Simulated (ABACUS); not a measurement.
## Geometry relaxation of BAs (part 2 of 2)

The same run, continued: BAs (F-43m, 2 atoms in the cell); Kohn-Sham DFT of a periodic cell, LDA, GBRV ultrasoft 1.5 LDA, no spin polarisation (ABACUS 3.10.1); cutoff 544.23 eV, 8×8×8 k-mesh, fermi-dirac of 0.05 eV. The structure derives from an entry of the Crystallography Open Database.

Geometry of the input (Å; fractional positions):
```
-2.3885  0.0000  2.3885
0.0000  2.3885  2.3885
-2.3885  2.3885  0.0000
As 0.2500  0.2500  0.2500
B  0.0000  0.0000  0.0000
```

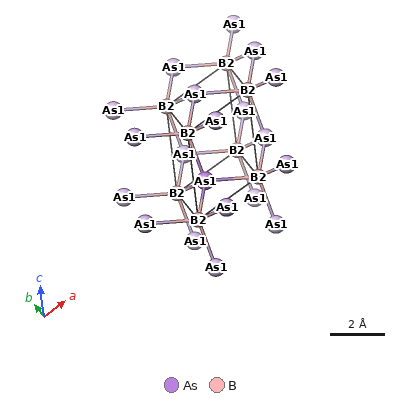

Figure 1. The geometry at step 1 of the log (ball-and-stick view of the cell of the calculation, seen slightly off an axis; neighbours outside the cell are drawn fainter; atoms are numbered from 1 in the order of the input).

Output, continued
```
----------------------------------------------------------
     Energy           Rydberg                 eV
----------------------------------------------------------
 E_KohnSham     -46.1918343500       -628.4721482322
 E_Harris       -46.1913256271       -628.4652267022
 E_Fermi        0.6554644105         8.9180508189
----------------------------------------------------------

 PW ALGORITHM --------------- ION=   1  ELEC=   6--------------------------------

 Density error is 9.23834812799e-09
                          Error Threshold = 5.86139512979e-09
----------------------------------------------------------
     Energy           Rydberg                 eV
----------------------------------------------------------
 E_KohnSham     -46.1918344366       -628.4721494098
 E_KS(sigma->0) -46.1918344276       -628.4721492878
 E_Harris       -46.1917617556       -628.4711605343
 E_band         1.0601229059         14.4237121007
 E_one_elec     6.6321309731         90.2347711169
 E_Hartree      1.2469927184         16.9662063344
 E_xc           -34.1375394289       -464.4650519326
 E_Ewald        -19.9334186812       -271.2080746846
 E_entropy(-TS) -0.0000000179        -0.0000002439
 E_descf        0.0000000000         0.0000000000
 E_exx          0.0000000000         0.0000000000
 E_Fermi        0.6555026925         8.9185716724
----------------------------------------------------------

 charge density convergence is achieved
 final etot is -628.47214941 eV
 EFERMI = 8.9185716724 eV

 STATE ENERGY(eV) AND OCCUPATIONS    NSPIN == 1
[... levels at 8 further k points ...]

------------------------------------------------------------------------------------------
 TOTAL-FORCE (eV/Angstrom)
------------------------------------------------------------------------------------------
                       As1         0.0000000000         0.0000000000         0.0000000000
                        B1         0.0000000000         0.0000000000         0.0000000000
------------------------------------------------------------------------------------------

----------------------------------------------------------------
 TOTAL-STRESS (KBAR)
----------------------------------------------------------------
       -25.9210639280         0.0000000000        -0.0000000000
         0.0000000000       -25.9210639280         0.0000000000
        -0.0000000000        -0.0000000000       -25.9210639280
----------------------------------------------------------------
 TOTAL-PRESSURE: -25.921064 KBAR

 Largest gradient in force is 0.000000 eV/A.
 Threshold is 0.010000 eV/A.

 Largest gradient in stress is 25.921064 kbar.
 Threshold is 1.000000 kbar.

 Relaxation is not converged yet!
DIRECT COORDINATES
    atom                   x                   y                   z     mag                  vx                  vy                  vz
taud_As1            0.2500000000        0.2500000000        0.2500000000  0.0000        0.0000000000        0.0000000000        0.0000000000
taud_B1            0.0000000000        0.0000000000        0.0000000000  0.0000        0.0000000000        0.0000000000        0.0000000000

                          Volume (Bohr^3) = 177.894003
                             Volume (A^3) = 26.361140

 Lattice vectors: (Cartesian coordinate: in unit of a_0)
            -0.494489           +0.000000           +0.494489
            +0.000000           +0.494489           +0.494489
            -0.494489           +0.494489           +0.000000
 Reciprocal vectors: (Cartesian coordinate: in unit of 2 pi/a_0)
            -1.011146           -1.011146           +1.011146
            +1.011146           +1.011146           +1.011146
            -1.011146           +1.011146           -1.011146

 -------------------------------------------
 STEP OF RELAXATION : 2
 -------------------------------------------

[... set-up of the moved cell ...]

 PW ALGORITHM --------------- ION=   2  ELEC=   1--------------------------------
 Notice: Threshold on eigenvalues was too large.
 hsover_error=0.080000 > DRHO=0.000307
 Origin diag ethr = 0.010000
 New diag ethr = 0.000004

 Density error is 0.000291087474
                          Error Threshold = 0.000003833944
----------------------------------------------------------
     Energy           Rydberg                 eV
----------------------------------------------------------
 E_KohnSham     -46.1918407107       -628.4722347740
 E_Harris       -46.1786331381       -628.2925365299
 E_Fermi        0.6858021264         9.3308166190
----------------------------------------------------------

[... 3 further cycles ...]
 PW ALGORITHM --------------- ION=   2  ELEC=   5--------------------------------

 Density error is 0.000000000209
                          Error Threshold = 0.000000000375
----------------------------------------------------------
     Energy           Rydberg                 eV
----------------------------------------------------------
 E_KohnSham     -46.1919188216       -628.4732975271
 E_KS(sigma->0) -46.1919188100       -628.4732973691
 E_Harris       -46.1919261654       -628.4733974445
 E_band         1.2436644760         16.9209232741
 E_one_elec     6.9335385823         94.3356320220
 E_Hartree      1.2183311106         16.5762451546
 E_xc           -34.1882008668       -465.1543361570
 E_Ewald        -20.1555876245       -274.2308382308
 E_entropy(-TS) -0.0000000232        -0.0000003159
 E_descf        0.0000000000         0.0000000000
 E_exx          0.0000000000         0.0000000000
 E_Fermi        0.6878297795         9.3584042557
----------------------------------------------------------

 charge density convergence is achieved
 final etot is -628.47329752710 eV
 EFERMI = 9.35840425572 eV

 STATE ENERGY(eV) AND OCCUPATIONS    NSPIN == 1
[... levels at 8 further k points ...]

------------------------------------------------------------------------------------------
 TOTAL-FORCE (eV/Angstrom)
------------------------------------------------------------------------------------------
                       As1         0.0000000000         0.0000000000         0.0000000000
                        B1         0.0000000000         0.0000000000         0.0000000000
------------------------------------------------------------------------------------------

----------------------------------------------------------------
 TOTAL-STRESS (KBAR)
----------------------------------------------------------------
        22.9085484424         0.0000000000        -0.0000000000
         0.0000000000        22.9085484424        -0.0000000000
        -0.0000000000         0.0000000000        22.9085484424
----------------------------------------------------------------
 TOTAL-PRESSURE: 22.908548 KBAR

 Largest gradient in force is 0.000000 eV/A.
 Threshold is 0.010000 eV/A.

 Largest gradient in stress is 22.908548 kbar.
 Threshold is 1.000000 kbar.

 Relaxation is not converged yet!
DIRECT COORDINATES
    atom                   x                   y                   z     mag                  vx                  vy                  vz
taud_As1            0.2500000000        0.2500000000        0.2500000000  0.0000        0.0000000000        0.0000000000        0.0000000000
taud_B1            0.0000000000        0.0000000000        0.0000000000  0.0000        0.0000000000        0.0000000000        0.0000000000

                          Volume (Bohr^3) = 180.619690
                             Volume (A^3) = 26.765045

 Lattice vectors: (Cartesian coordinate: in unit of a_0)
            -0.497001           +0.000000           +0.497001
            -0.000000           +0.497001           +0.497001
            -0.497001           +0.497001           -0.000000
 Reciprocal vectors: (Cartesian coordinate: in unit of 2 pi/a_0)
            -1.006033           -1.006033           +1.006033
            +1.006033           +1.006033           +1.006033
            -1.006033           +1.006033           -1.006033

 -------------------------------------------
 STEP OF RELAXATION : 3
 -------------------------------------------

[... set-up of the moved cell ...]

 PW ALGORITHM --------------- ION=   3  ELEC=   1--------------------------------
 Notice: Threshold on eigenvalues was too large.
 hsover_error=0.080000 > DRHO=0.000581
 Origin diag ethr = 0.010000
 New diag ethr = 0.000007

 Density error is 0.000601973974
                          Error Threshold = 0.000007257087
----------------------------------------------------------
     Energy           Rydberg                 eV
----------------------------------------------------------
 E_KohnSham     -46.1919773998       -628.4740945239
 E_Harris       -46.2111584707       -628.7350663825
 E_Fermi        0.6758632461         9.1955912162
----------------------------------------------------------

[... 3 further cycles ...]
 PW ALGORITHM --------------- ION=   3  ELEC=   5--------------------------------

 Density error is 0.000000005009
                          Error Threshold = 0.000000000446
----------------------------------------------------------
     Energy           Rydberg                 eV
----------------------------------------------------------
 E_KohnSham     -46.1921298905       -628.4761692676
 E_KS(sigma->0) -46.1921298802       -628.4761691274
 E_Harris       -46.1920763691       -628.4754410715
 E_band         1.1591020746         15.7703927780
 E_one_elec     6.7950730566         92.4517118966
 E_Hartree      1.2313370870         16.7532005419
 E_xc           -34.1648543776       -464.8366908755
 E_Ewald        -20.0536856360       -272.8443905503
 E_entropy(-TS) -0.0000000206        -0.0000002803
 E_descf        0.0000000000         0.0000000000
 E_exx          0.0000000000         0.0000000000
 E_Fermi        0.6729333904         9.1557284836
----------------------------------------------------------

 charge density convergence is achieved
 final etot is -628.47616926759 eV
 EFERMI = 9.15572848362 eV

 STATE ENERGY(eV) AND OCCUPATIONS    NSPIN == 1
 1/8 kpoint (Cartesian) = 0.00000 0.00000 0.00000 (749 pws)
       1      -6.946806       0.003906
       2       8.613588       0.003906
       3       8.613588       0.003906
       4       8.613588       0.003906
       5      11.904464       0.000000
       6      11.904464       0.000000
       7      11.904464       0.000000
       8      13.568789       0.000000

 2/8 kpoint (Cartesian) = -0.12575 0.12575 0.12575 (791 pws)
       1      -6.687532       0.031250
       2       6.635843       0.031250
       3       8.167628       0.031250
       4       8.167628       0.031250
       5      12.061488       0.000000
       6      12.492746       0.000000
       7      12.492746       0.000000
       8      14.796815       0.000000

 3/8 kpoint (Cartesian) = -0.25151 0.25151 0.25151 (790 pws)
       1      -5.932318       0.031250
       2       3.626706       0.031250
       3       7.448835       0.031250
       4       7.448835       0.031250
       5      11.768943       0.000000
       6      13.295647       0.000000
       7      13.295647       0.000000
       8      16.645794       0.000000

 4/8 kpoint (Cartesian) = -0.37726 0.37726 0.37726 (778 pws)
       1      -4.809293       0.031250
       2       1.011738       0.031250
       3       6.946050       0.031250
       4       6.946050       0.031250
       5      11.507531       0.000000
       6      13.456989       0.000000
       7      13.456989       0.000000
       8      17.459571       0.000000

 5/8 kpoint (Cartesian) = -0.50302 0.50302 0.50302 (778 pws)
       1      -4.032170       0.015625
       2      -0.277534       0.015625
       3       6.772388       0.015625
       4       6.772388       0.015625
       5      11.415347       0.000000
       6      13.397961       0.000000
       7      13.397961       0.000000
       8      17.465191       0.000000

 6/8 kpoint (Cartesian) = 0.00000 0.00000 0.25151 (797 pws)
       1      -6.600662       0.023438
       2       7.190593       0.023438
       3       7.427243       0.023437
       4       7.427243       0.023437
       5      11.169731       0.000000
       6      13.466394       0.000000
       7      13.466394       0.000000
       8      14.474255       0.000000

[... levels at 2 further k points ...]

------------------------------------------------------------------------------------------
 TOTAL-FORCE (eV/Angstrom)
------------------------------------------------------------------------------------------
                       As1         0.0000000000         0.0000000000         0.0000000000
                        B1         0.0000000000         0.0000000000         0.0000000000
------------------------------------------------------------------------------------------

----------------------------------------------------------------
 TOTAL-STRESS (KBAR)
----------------------------------------------------------------
        -0.2700790006         0.0000000000         0.0000000000
         0.0000000000        -0.2700790006        -0.0000000000
        -0.0000000000         0.0000000000        -0.2700790006
----------------------------------------------------------------
 TOTAL-PRESSURE: -0.270079 KBAR

 Largest gradient in force is 0.000000 eV/A.
 Threshold is 0.010000 eV/A.

 Largest gradient in stress is 0.270079 kbar.
 Threshold is 1.000000 kbar.

 Relaxation is converged!

 --------------------------------------------
 !FINAL_ETOT_IS -628.4761692675897393 eV
 --------------------------------------------
```

Standard output
```
ABACUS v3.10.1

               Atomic-orbital Based Ab-initio Computation at UStc

 UNIFORM GRID DIM        : 25 * 25 * 25
 UNIFORM GRID DIM(BIG)   : 40 * 40 * 40
 UNIFORM GRID DIM(DENSE) : 40 * 40 * 40
 ---------------------------------------------------------
 Cell relaxation calculations
 ---------------------------------------------------------
 SPIN    KPOINTS         PROCESSORS  THREADS
 1       29              4           4
 ---------------------------------------------------------
 Use plane wave basis
 ---------------------------------------------------------
 ELEMENT NATOM       XC
 As      1
 B       1
 ---------------------------------------------------------
 Initial plane wave basis and FFT box
 ---------------------------------------------------------
 -------------------------------------------
 STEP OF RELAXATION : 1
 -------------------------------------------
 START CHARGE      : atomic
 ITER       ETOT/eV          EDIFF/eV         DRHO
 DA1     -6.27947212e+02   0.00000000e+00   1.5135e-01
 DA2     -6.28410197e+02  -4.62985440e-01   2.2765e-02
 DA3     -6.28470052e+02  -5.98551155e-02   7.2429e-04
 DA4     -6.28472055e+02  -2.00235044e-03   6.6684e-06
 DA5     -6.28472148e+02  -9.36553062e-05   4.6891e-07
 DA6     -6.28472149e+02  -1.17761535e-06   9.2383e-09
----------------------------------------------------------------
 TOTAL-STRESS (KBAR)
----------------------------------------------------------------
       -25.9210639280         0.0000000000        -0.0000000000
         0.0000000000       -25.9210639280         0.0000000000
        -0.0000000000        -0.0000000000       -25.9210639280
----------------------------------------------------------------
 TOTAL-PRESSURE: -25.921064 KBAR

 ETOT DIFF (eV)       : 0.000000
 LARGEST GRAD (eV/A)  : 0.000000
 -------------------------------------------
 STEP OF RELAXATION : 2
 -------------------------------------------
 ITER       ETOT/eV          EDIFF/eV         DRHO
 DA1     -6.28472235e+02   0.00000000e+00   2.9109e-04
 DA2     -6.28473170e+02  -9.35222290e-04   3.9925e-05
 DA3     -6.28473290e+02  -1.20310089e-04   8.1686e-07
 DA4     -6.28473297e+02  -7.17134647e-06   3.0018e-08
 DA5     -6.28473298e+02  -4.94030802e-08   2.0890e-10
----------------------------------------------------------------
 TOTAL-STRESS (KBAR)
----------------------------------------------------------------
        22.9085484424         0.0000000000        -0.0000000000
         0.0000000000        22.9085484424        -0.0000000000
        -0.0000000000         0.0000000000        22.9085484424
----------------------------------------------------------------
 TOTAL-PRESSURE: 22.908548 KBAR

 ETOT DIFF (eV)       : -0.001148
 LARGEST GRAD (eV/A)  : 0.000000
 -------------------------------------------
 STEP OF RELAXATION : 3
 -------------------------------------------
 ITER       ETOT/eV          EDIFF/eV         DRHO
 DA1     -6.28474095e+02   0.00000000e+00   6.0197e-04
 DA2     -6.28475947e+02  -1.85210203e-03   7.5232e-05
 DA3     -6.28476164e+02  -2.17798192e-04   1.7620e-06
 DA4     -6.28476169e+02  -4.28726501e-06   3.5718e-08
 DA5     -6.28476169e+02  -5.56159217e-07   5.0085e-09
----------------------------------------------------------------
 TOTAL-STRESS (KBAR)
----------------------------------------------------------------
        -0.2700790006         0.0000000000         0.0000000000
         0.0000000000        -0.2700790006        -0.0000000000
        -0.0000000000         0.0000000000        -0.2700790006
----------------------------------------------------------------
 TOTAL-PRESSURE: -0.270079 KBAR

 ETOT DIFF (eV)       : -0.002872
 LARGEST GRAD (eV/A)  : 0.000000
```

Trajectory as extended XYZ (Å, eV, eV/Å), 3 frames, from step=0 to step=2
```
2
Lattice="-2.3885 0.0000 2.3885 0.0000 2.3885 2.3885 -2.3885 2.3885 0.0000" Properties=species:S:1:pos:R:3:forces:R:3 step=0 energy=-628.47215 pressure_GPa=-2.59
As   -1.1943    1.1943    1.1943    0.0000   0.0000   0.0000
B     0.0000    0.0000    0.0000    0.0000   0.0000   0.0000
2
Lattice="-2.3622 0.0000 2.3622 0.0000 2.3622 2.3622 -2.3622 2.3622 0.0000" Properties=species:S:1:pos:R:3:forces:R:3 step=1 energy=-628.47330 pressure_GPa=2.29
As   -1.1811    1.1811    1.1811    0.0000   0.0000   0.0000
B     0.0000    0.0000    0.0000    0.0000   0.0000   0.0000
2
Lattice="-2.3742 0.0000 2.3742 -0.0000 2.3742 2.3742 -2.3742 2.3742 -0.0000" Properties=species:S:1:pos:R:3:forces:R:3 step=2 energy=-628.47617 pressure_GPa=-0.03
As   -1.1871    1.1871    1.1871    0.0000   0.0000   0.0000
B     0.0000    0.0000    0.0000    0.0000   0.0000   0.0000
```

Results in brief

- outcome: converged
- space group (tolerance 0.01 Å): F-43m (216)
- electrons treated: 8
- free energy: −628.4762 eV
- Fermi energy: 9.156 eV
- gap on the k-point mesh: 1.12 eV
- pressure: −0.03 GPa
- final volume: 26.77 Å³
- largest force (length of the vector) at the end: under 0.001 eV/Å
- final cell: a = 3.358 Å, b = 3.358 Å, c = 3.358 Å, α = 60.00°, β = 60.00°, γ = 60.00°
- hardware: 4 threads of Intel Xeon (Sapphire Rapids), 16 GiB of memory available, shared host
